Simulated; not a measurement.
**Ni₄N: densities and their changes**

Space group Pm-3m; the calculation finds a residual pressure of about −15 GPa at this fixed cell; spin-polarised. Net moment 1.5 μB in the 5-atom cell of the calculation; other magnetic orders weren't tried. The cell comes from a database of computed structures, not from a measurement.

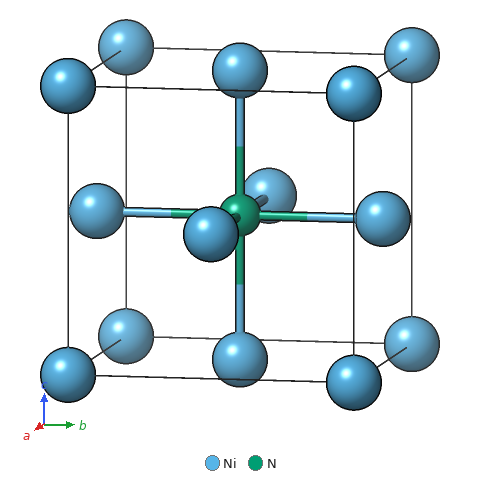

The conventional cell.

```
Ni N
1.0
     3.71514    0.00000    0.00000
     0.00000    3.71514    0.00000
     0.00000    0.00000    3.71514
Ni N
4 1
Cartesian
  0.0000 0.0000 0.0000
  1.8576 1.8576 0.0000
  1.8576 0.0000 1.8576
  0.0000 1.8576 1.8576
  1.8576 1.8576 1.8576
```

These are results of DFT LDA, scalar-relativistic, plane waves, PAW, not measurements.

Core electrons are frozen (PAW), so the maps are meaningful between the atoms, not at the nuclei.

Part 1: Bonding charge

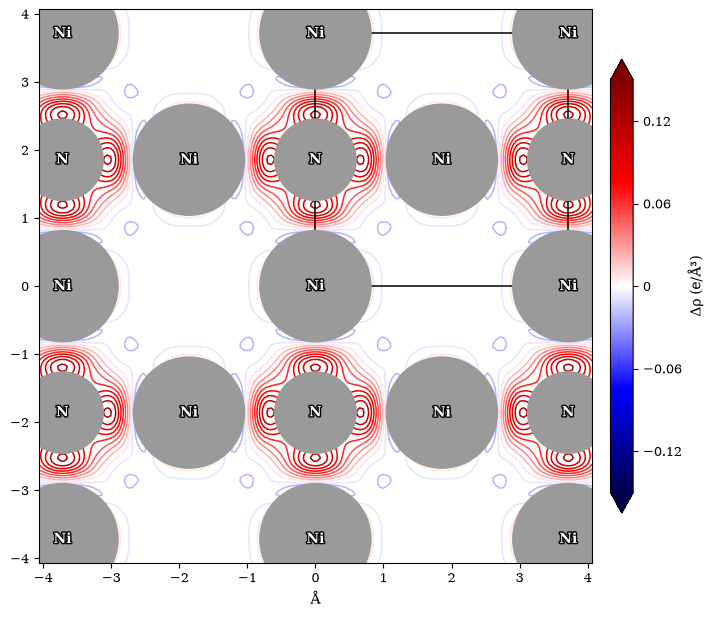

Density of the crystal less the sum of free-atom densities: a map on the (100) plane of the conventional cell, with grey discs over the atomic cores. Cores are masked to 0.8 Å (Ni) and 0.6 Å (N).

> Where does charge go when the atoms form this crystal?

N–Ni (1.86 Å): Δρ is +0.05 e/Å³ at the midpoint (close to a masked core, so read it with care).
Ni–Ni (2.63 Å): Δρ is about zero at the midpoint.
Over the whole cell, outside the masked cores, the largest gain, 0.12 e/Å³, lies 0.7 Å from a nitrogen nucleus and 1.1 Å from a nickel one, and the largest loss lies at the edge of the masked core of Ni.
The rearranged charge, half the integral of |Δρ|, is about 0.14 e an atom.
Bader charges: Ni 0.00 to +0.37 and N −1.10 e.

Part 2: States by energy

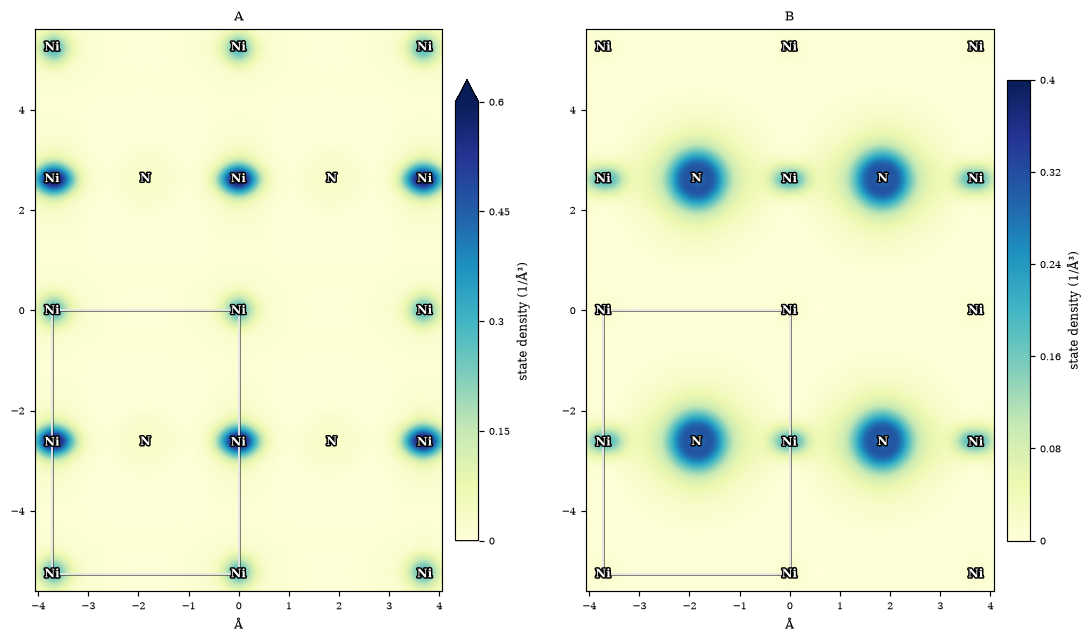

Ni₄N: densities of the states in two energy windows, on the (101) plane of the conventional cell.

> Match the panels to the energy ranges (zero at the Fermi level): −8.3 to −5.6 eV and −5.6 to −2.8 eV.

Panel A: −5.6 to −2.8 eV, the middle third of the occupied valence band, mainly Ni 3d (80 %) and Ni 4s (15 %).
Panel B: −8.3 to −5.6 eV, the lower third of the occupied valence band, mainly N 2p (60 %), Ni 3d (25 %) and Ni 4s (15 %).
The characters are Löwdin shares on a minimal set of atomic orbitals.

Part 3: Moving an atom

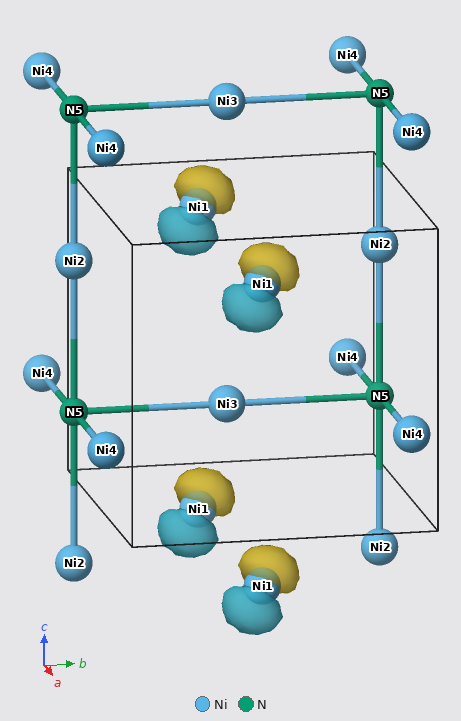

Ni₄N: one atom of the 5-atom cell (and its periodic copies) was moved a little. Density after less density before, yellow at +4 and cyan at −4 e/Å³, seen slightly off an axis; cell a = 3.72 Å, b = 3.72 Å, c = 3.72 Å, α = 90.00°, β = 90.00°, γ = 90.00°. The lobes lie largely inside the PAW sphere, where the density is a smoothed one.

> Find the displaced atom and its direction.

Ni1 moved towards the yellow lobe, up and to the right in the picture. In the run the shift was 0.10 Å roughly along [−1 1 2] in the axes of the cell drawn.

> What restoring force does the calculation give for this move?

The force on it changes by 0.36 eV/Å along the move, against it: a stiffness of about 3.6 eV/Å² for this sublattice shift.

Run times: 36 s (base cell), 6.1 s (state densities) and 3.3 min (moved atom), on 2 threads of Arm Neoverse V1 (shared host).
